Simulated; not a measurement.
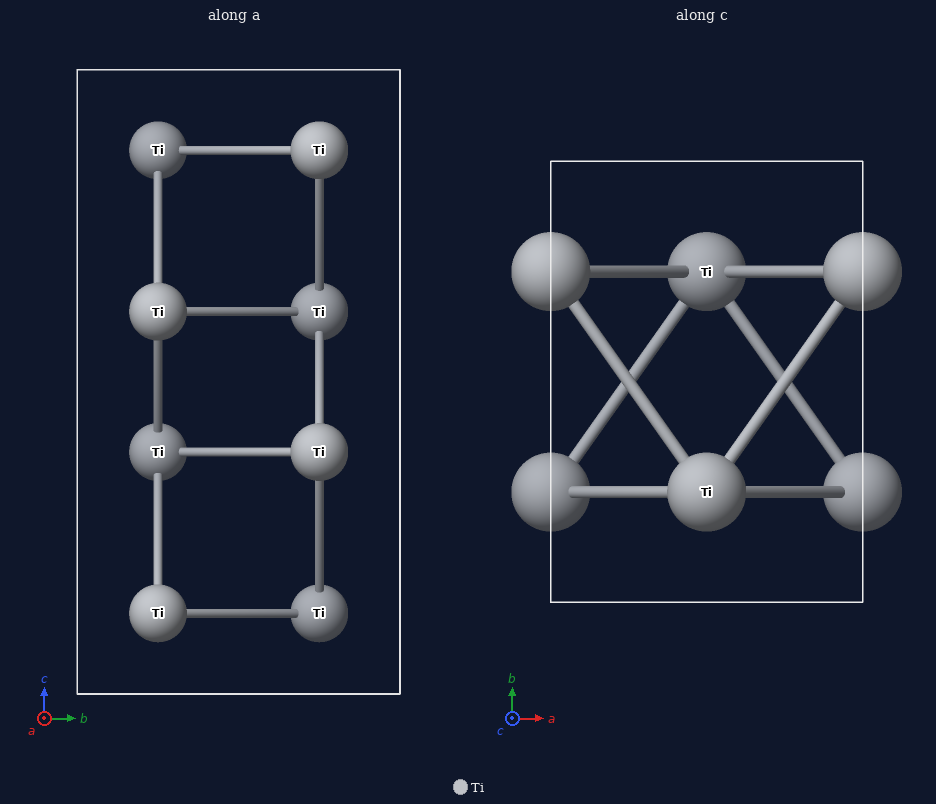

We look at a ball-and-stick model of the crystal along the a axis and along the c axis. The lines enclose the conventional unit cell; boundary atoms appear with their images.

Ti, space group Cmme (No. 67), a = 3.28 Å, b = 4.64 Å, c = 8.98 Å, α = 90.00°, β = 90.00°, γ = 90.00°.

Setup: DFT PBEsol, scalar-relativistic, plane waves, PAW; E_cut = 420 eV, k-points about 0.14 Å⁻¹ apart, Gaussian smearing of 0.15 eV, no spin polarisation.

### Is the electronic structure metallic or gapped?

No gap: in this calculation bands cross the Fermi level.

### Would the cell expand or shrink if it could?

The computed pressure is -3.0 GPa (stretched: it would shrink).

Starting structure: a measured structure from the Crystallography Open Database. The crystal was then opened or pressed together across a cut. The program was used for an electronic-structure calculation on it.

At this level of theory the run's own cell isn't at rest (forces up to 0.7 eV/Å), so its distances can differ from those at equilibrium, the more so the softer the solid.

Timing: the PBEsol single point behind this (4 atoms in its input) took 11 s of wall time on 2 threads of Arm Neoverse V1, with a peak memory of 0.6 GiB. The command was `dft run input.yaml --threads 2 --pin off --max-ram 5120MiB --backend cpu --events-out ev --progress --plain --runs-dir out`. The host was shared, so the time is rough. The program was a development build.
